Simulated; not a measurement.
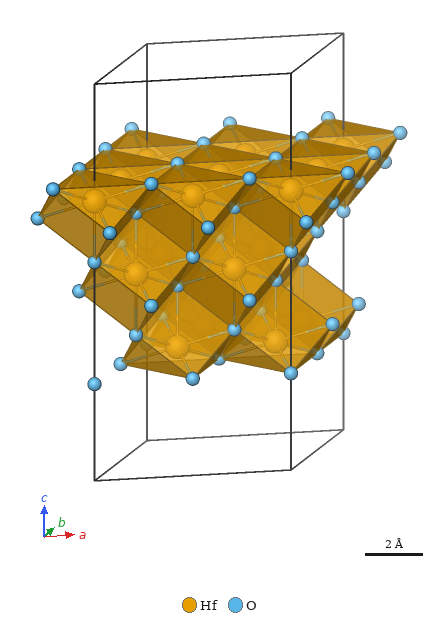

*The structure as given in the input (polyhedral view of the 2 × 2 repeat of the cell, with the vacuum cut short, seen slightly off an axis; polyhedra are completed across the faces of the cell). An atom can appear more than once, as a periodic image.*

## Run report: HfO2, single-point calculation

System: HfO2 (P-3m1, 9 atoms in the cell).
Method: DFT, PBE, plane waves, PAW, no spin polarisation.

The structure derives from an entry of the Crystallography Open Database. Some settings of this run were made unusual or wrong on purpose.

## Input file
```yaml
crystal:
  lattice:
    - [2.5488057606, -2.5488057606, 0.0]
    - [2.5488057606, 0.0, -2.5488057606]
    - [8.5617131363, 8.5617131363, 8.5617131363]
  atoms:
    - { symbol: Hf, position: [0.0, 0.0, 0.4961734286] }
    - { symbol: Hf, position: [0.3333333333, 0.3333333333, 0.2977080264] }
    - { symbol: Hf, position: [0.6666666667, 0.6666666667, 0.0992426243] }
    - { symbol: O, position: [0.6666666667, 0.6666666667, 0.2480916759] }
    - { symbol: O, position: [1.0, 0.0, 0.0496262738] }
    - { symbol: O, position: [0.3333333333, 0.3333333333, 0.446557078] }
    - { symbol: O, position: [0.6666666667, 0.6666666667, 0.5457897791] }
    - { symbol: O, position: [1.0, 1.0, 0.347324377] }
    - { symbol: O, position: [0.3333333333, 0.3333333333, 0.1488589749] }
basis:
  ecutwfc: 420
kpoints:
  mp_grid: { grid: [7, 7, 3] }
hamiltonian:
  xc: pbe
scf:
  occupations: { method: gaussian, width: 0.05 }
  convergence: { dr2_threshold: 1.0e-14 }
  max_iter: 50
output:
  forces: true
  eigenvalues: true
  stress: true
```

Run on 2 threads of Intel Xeon @ 2.90GHz (Ice Lake), 192 GiB of memory available, shared host.

Run as:
```bash
dft run input.yaml --threads 2 --pin off --max-ram 5120MiB --backend cpu --events-out ev --progress --plain --runs-dir out
```

## Log
```
Engine: dft, x86_64-unknown-linux-gnu
Pseudopotentials: kind: paw
Pseudopotential: Hf, paw, valence charge 26, recommended cutoff 420 eV (normal), Hf.paw
Pseudopotential: O, paw, valence charge 6, recommended cutoff 420 eV (normal), O.paw
Functional definition: PBE
  parameter kappa = 0.804
  parameter beta = 0.06672455060314922
  exchange = pbe_x(kappa = kappa, mu = beta*pi^2/3)
  correlation = pbe_c(beta = beta)
Crystal: 9 atoms, lattice volume = 166.861 Å³
Basis set: ecut = 420 eV, 3205 PW (Γ), exchange–correlation on 50×50×200 points (8 copies of the dense FFT grid, shifted against one another)
Bands: 69, of which v1, the nominal top of the filled ones, is band 57 counted from 1 (56 counted from 0)
Symmetry: 12 space group operations
Space group: P-3m1 (ITA 164), of the structure as read, at distance tolerance 5.5e-5 Å
k-points: 20 of 147
Non-local potential: Hf, projectors of the file, l = 0: 3, l = 1: 2, l = 2: 2, l = 3: 3
Non-local potential: O, projectors of the file, l = 0: 2, l = 1: 2, l = 2: 1
PAW form: soft (Blöchl's): semilocal exchange-correlation on the pseudo side does not see the compensation charge
PAW one-centre angular grid: Hf, 590 points (default); XC on 64 Gauss nodes
PAW one-centre angular grid: O, 110 points (default); XC on 64 Gauss nodes
Initial density: superposition of atomic densities (neutral atoms: chi_scale 0, normalization atom), corrected by the library's trained network
Initial wavefunctions: pseudopotential atomic-orbital guess
Functional: x = pbe(κ = 0.804, μ = 0.2195149727645171), c = pbe(β = 0.06672455060314922)
SCF iter   1: F=—  HF=-50582.929036 eV  |F-HF|=—  |Δ(HF+E_count)|=         —  Δρ=3.43e-3  dr2=2.00e-2  ethr=1.77e-3  ⟨swp⟩=5.4  Hψ=5108  notcnv=0
preconditioner: auto → Resta (q_TF=auto, 2.560 Å⁻¹)  ε∞=3.9  [insulator: Δε(μ)=4.246 eV  Ē_g=17.606 eV  σ=0.050 eV  W_gap=1.00  n_scr=54 (ndim 8)  ℏωp=29.9 eV  f_vac=0.385  D(μ)=0.00/eV (n_scr^D=0)  ε∞_Penn≈3.9  vacuum switching on, ρ_ref=2.2e-2 e/Å³]
SCF iter   2: F=—  HF=-50582.934099 eV  |F-HF|=—  |Δ(HF+E_count)|=   5.06e-3  Δρ=1.84e-3  dr2=3.32e-3  ethr=1.75e-5  ⟨swp⟩=2.4  Hψ=2909  notcnv=0  defer=73
SCF iter   3: F=—  HF=-50582.934133 eV  |F-HF|=—  |Δ(HF+E_count)|=   3.46e-5  Δρ=7.71e-4  dr2=8.75e-4  ethr=2.91e-6  ⟨swp⟩=2.0  Hψ=2132  notcnv=0  defer=18
automatic band count: iteration 3 solves 66 bands in place of 69: the levels show a gap, and the empty bands left out lie too high to hold charge; the band table lists the bands solved (type scf.n_extra_bands for more)
SCF iter   4: F=—  HF=-50582.934487 eV  |F-HF|=—  |Δ(HF+E_count)|=   3.54e-4  Δρ=3.42e-4  dr2=1.57e-4  ethr=7.68e-7  ⟨swp⟩=2.9  Hψ=2549  notcnv=0  defer=18
SCF iter   5: F=—  HF=-50582.934528 eV  |F-HF|=—  |Δ(HF+E_count)|=   4.08e-5  Δρ=9.82e-5  dr2=1.81e-5  ethr=1.37e-7  ⟨swp⟩=2.0  Hψ=2212  notcnv=0  defer=18
SCF iter   6: F=—  HF=-50582.934549 eV  |F-HF|=—  |Δ(HF+E_count)|=   2.06e-5  Δρ=3.62e-5  dr2=2.40e-6  ethr=1.59e-8  ⟨swp⟩=2.2  Hψ=2278  notcnv=0  defer=18
SCF iter   7: F=—  HF=-50582.934560 eV  |F-HF|=—  |Δ(HF+E_count)|=   1.14e-5  Δρ=1.71e-5  dr2=4.53e-7  ethr=2.10e-9  ⟨swp⟩=2.0  Hψ=2209  notcnv=0  defer=18
SCF iter   8: F=—  HF=-50582.934560 eV  |F-HF|=—  |Δ(HF+E_count)|=   2.73e-8  Δρ=4.93e-6  dr2=3.73e-8  ethr=3.97e-10  ⟨swp⟩=2.0  Hψ=2400  notcnv=0  defer=18
SCF iter   9: F=—  HF=-50582.934560 eV  |F-HF|=—  |Δ(HF+E_count)|=   3.50e-8  Δρ=4.04e-6  dr2=2.15e-8  ethr=3.27e-11  ⟨swp⟩=2.4  Hψ=2495  notcnv=0  defer=18
SCF iter  10: F=—  HF=-50582.934560 eV  |F-HF|=—  |Δ(HF+E_count)|=   3.42e-9  Δρ=9.32e-7  dr2=1.51e-9  ethr=1.89e-11  ⟨swp⟩=2.0  Hψ=2200  notcnv=0  defer=18
SCF iter  11: F=—  HF=-50582.934560 eV  |F-HF|=—  |Δ(HF+E_count)|=  7.28e-10  Δρ=3.89e-7  dr2=1.99e-10  ethr=1.32e-12  ⟨swp⟩=2.5  Hψ=2757  notcnv=0  defer=18
SCF iter  12: F=—  HF=-50582.934560 eV  |F-HF|=—  |Δ(HF+E_count)|=  1.60e-10  Δρ=3.45e-7  dr2=1.84e-10  ethr=1.74e-13 (applied; sched 1.00e-12)  ⟨swp⟩=2.2  Hψ=2445  notcnv=0  defer=20
SCF iter  13: F=—  HF=-50582.934560 eV  |F-HF|=—  |Δ(HF+E_count)|=  1.46e-11  Δρ=4.45e-8  dr2=3.59e-12  ethr=1.61e-13 (applied; sched 1.00e-12)  ⟨swp⟩=2.0  Hψ=2135  notcnv=0  defer=20
SCF iter  14: F=—  HF=-50582.934560 eV  |F-HF|=—  |Δ(HF+E_count)|=  7.28e-12  Δρ=2.72e-8  dr2=1.10e-12  ethr=3.15e-15 (applied; sched 1.00e-12)  ⟨swp⟩=2.4  Hψ=2420  notcnv=0  defer=20
SCF iter  15: F=—  HF=-50582.934560 eV  |F-HF|=—  |Δ(HF+E_count)|=  1.46e-11  Δρ=1.55e-8  dr2=3.48e-13  ethr=9.67e-16 (applied; sched 1.00e-12)  ⟨swp⟩=2.0  Hψ=2444  notcnv=0  defer=20
SCF iter  16: F=—  HF=-50582.934560 eV  |F-HF|=—  |Δ(HF+E_count)|=  3.64e-11  Δρ=5.06e-9  dr2=4.15e-14  ethr=3.05e-16 (applied; sched 1.00e-12)  ⟨swp⟩=2.0  Hψ=2223  notcnv=0  defer=20
SCF iter  17: F=-50582.934560 eV  HF=-50582.934560 eV  |F-HF|=1.46e-11  |Δ(HF+E_count)|=  7.28e-12  Δρ=2.16e-9  dr2=7.17e-15  ethr=1.00e-12  ⟨swp⟩=12.1  Hψ=5192  notcnv=0
SCF 1 converged in 17 iterations: F = -50582.934560 eV  dr2 = 7.17e-15
  greatest PAW one-centre occupation: 0.999 electrons in one spin orbital (limit 2), on the Hf atom at site 1 (counted from 0), in its partial waves of l = 3
```

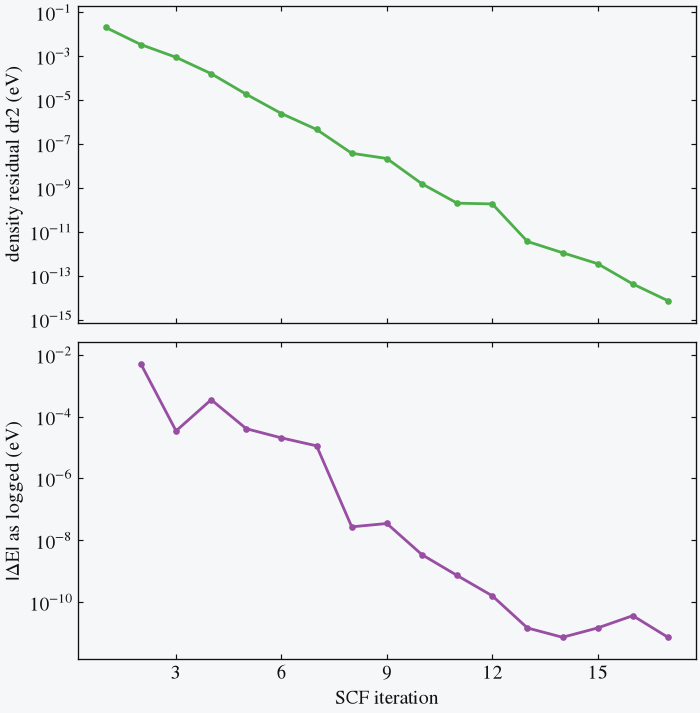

*Convergence of the self-consistent field: density residual dr2 and size of the energy change against the SCF iteration.*

The residual falls at every step.

```
SCF converged after 17 iterations
Free energy (F): -50582.934560 eV
Harris-Foulkes:  -50582.934560 eV  (|F-HF|=1.46e-11)
Internal energy: -50582.934560 eV  (E = F + TS)
E sigma→0 (E₀):  -50582.934560 eV
Fermi energy:    8.723812 eV
--- Per-component energies (eV) ---
  E_band       = -885.294016
  E_kinetic    = 2301.065211
  E_local      = -63796.563685  (includes V_loc(G=0)·N_el)
  E_nonlocal   = -3443.566527
  E_hartree    = 30670.914153
  E_xc         = -1338.978741
  E_vxc        = -1358.567924  (∫ρ·V_xc dr)
  E_paw        = -21725.185383  (= ΣΔE_a)
  E_vpaw       = 4070.495717  (= ΣTr[D̂ρ^β])
  E_aug_tail   = 0.014884  (compensation charges beyond the density's cutoff)
  E_ewald      = 6749.365528
  E_smearing   = -0.000000  (= −TS)
  E_closure    = 0.000000  (closes the sum)
  Σ components = -50582.934560   (vs F -50582.934560, Δ=0.00e0)
--- Forces (eV/Å), atoms counted from 1 ---
  atom   1  Hf    -0.52610677    -0.52610677    -0.52610677
  atom   2  Hf     0.00000000     0.00000000     0.00000000
  atom   3  Hf     0.52610677     0.52610677     0.52610677
  atom   4  O     -0.23974283    -0.23974283    -0.23974283
  atom   5  O     -0.34118681    -0.34118681    -0.34118681
  atom   6  O     -0.18002901    -0.18002901    -0.18002901
  atom   7  O      0.34118681     0.34118681     0.34118681
  atom   8  O      0.23974283     0.23974283     0.23974283
  atom   9  O      0.18002901     0.18002901     0.18002901
  max |Σ_I F_I| component: 1.67e-16 eV/Å
--- Stress (GPa, compression-positive) ---
       -5.435369       1.860641       1.860641
        1.860641      -5.435369       1.860641
        1.860641       1.860641      -5.435369
  P = ⅓ Tr σ = -5.4354 GPa (-54.354 kbar)
--- Band table (eV; the first three rows and the last of 20) ---
  k-point 0: bands = ["-54.3686", "-54.3668", "-54.3554", "-23.2731", "-23.1715", "-22.9702", "-22.9328", "-22.9328", "-22.8276", "-22.8276", "-22.8249", "-22.8249", "-11.6124", "-10.7568", "-10.5064", "-9.5709", "-8.8710", "-8.7773", "-4.2975", "-4.2951", "-4.2873", "-4.2873", "-4.2851", "-4.2851", "-4.2708", "-4.2708", "-4.2680", "-4.2680", "-4.2479", "-4.2479", "-4.2415", "-4.2051", "-4.2051", "-4.2034", "-4.1816", "-4.1816", "-4.1570", "-4.1070", "-4.0368", "1.7128", "1.7128", "2.0539", "2.4571", "2.4571", "2.6680", "2.6680", "3.3265", "4.1880", "5.0103", "5.2183", "5.2183", "5.3195", "5.7374", "6.0125", "6.0125", "6.2936", "6.2936", "10.8191", "10.8191", "11.0851", "11.1699", "11.1699", "11.3382", "11.3382", "11.6854", "12.9061"]
  k-point 1: bands = ["-54.3686", "-54.3668", "-54.3554", "-23.2731", "-23.1715", "-22.9702", "-22.9328", "-22.9328", "-22.8276", "-22.8276", "-22.8249", "-22.8249", "-11.6124", "-10.7568", "-10.5064", "-9.5709", "-8.8710", "-8.7773", "-4.2975", "-4.2951", "-4.2873", "-4.2873", "-4.2851", "-4.2851", "-4.2708", "-4.2708", "-4.2681", "-4.2681", "-4.2479", "-4.2479", "-4.2415", "-4.2051", "-4.2051", "-4.2034", "-4.1816", "-4.1816", "-4.1570", "-4.1070", "-4.0368", "1.7128", "1.7128", "2.0537", "2.4571", "2.4571", "2.6680", "2.6680", "3.3264", "4.1881", "5.0091", "5.2181", "5.2181", "5.3217", "5.7361", "6.0122", "6.0122", "6.2939", "6.2939", "10.8191", "10.8191", "11.1699", "11.1699", "11.1947", "11.3382", "11.3382", "11.4798", "13.2117"]
  k-point 2: bands = ["-54.3667", "-54.3652", "-54.3541", "-23.2545", "-23.1726", "-22.9891", "-22.9819", "-22.9445", "-22.8870", "-22.8752", "-22.8384", "-22.8351", "-11.3992", "-10.5868", "-10.3382", "-9.6561", "-8.9702", "-8.8943", "-4.2966", "-4.2945", "-4.2863", "-4.2857", "-4.2846", "-4.2835", "-4.2697", "-4.2686", "-4.2677", "-4.2662", "-4.2455", "-4.2431", "-4.2385", "-4.2099", "-4.2088", "-4.2054", "-4.1873", "-4.1870", "-4.1705", "-4.1321", "-4.0783", "1.8775", "1.9444", "2.0590", "2.5302", "2.6361", "2.9221", "2.9455", "3.4400", "3.8789", "4.4329", "4.9326", "5.1102", "5.6665", "5.7376", "5.8965", "5.9574", "6.2202", "6.2642", "10.9142", "11.0076", "11.2059", "11.3113", "11.3330", "11.4822", "11.6127", "12.0081", "13.1459"]
  k-point 19: bands = ["-54.3578", "-54.3578", "-54.3478", "-23.2417", "-23.1748", "-23.1361", "-23.0758", "-23.0669", "-23.0491", "-23.0091", "-22.9839", "-22.9247", "-10.2450", "-10.2185", "-9.9464", "-9.7379", "-9.0824", "-9.0822", "-4.2987", "-4.2983", "-4.2919", "-4.2908", "-4.2847", "-4.2846", "-4.2482", "-4.2474", "-4.2414", "-4.2411", "-4.2367", "-4.2363", "-4.2249", "-4.2249", "-4.2161", "-4.2128", "-4.2118", "-4.2101", "-4.2086", "-4.2079", "-4.1997", "1.6645", "1.7234", "2.1462", "2.7286", "2.8467", "3.3109", "3.3464", "3.9850", "4.1740", "4.8523", "5.0536", "5.1033", "5.2062", "5.7278", "5.8368", "6.0048", "6.2879", "6.4296", "11.1417", "11.2524", "11.5475", "11.7273", "11.9138", "12.0656", "12.2176", "12.4034", "13.8387"]
```

## What the run reported

| quantity | value |
| --- | --- |
| outcome | converged |
| space group (tolerance 0.01 Å) | P-3m1 (164) |
| electrons treated | 114 |
| free energy | −50582.9346 eV |
| Fermi energy | 8.724 eV |
| gap on the k-point mesh | 4.19 eV |
| pressure | −5.44 GPa |
| largest force (length of the vector) | 0.911 eV/Å |
| wall time | 11 s (CPU time 21 s) |
| peak memory | 0.58 GiB |

## Notes

This input holds a deliberate fault: an extremely tight threshold (`scf.convergence.dr2_threshold`). The threshold was met all the same, at the cost of more iterations.
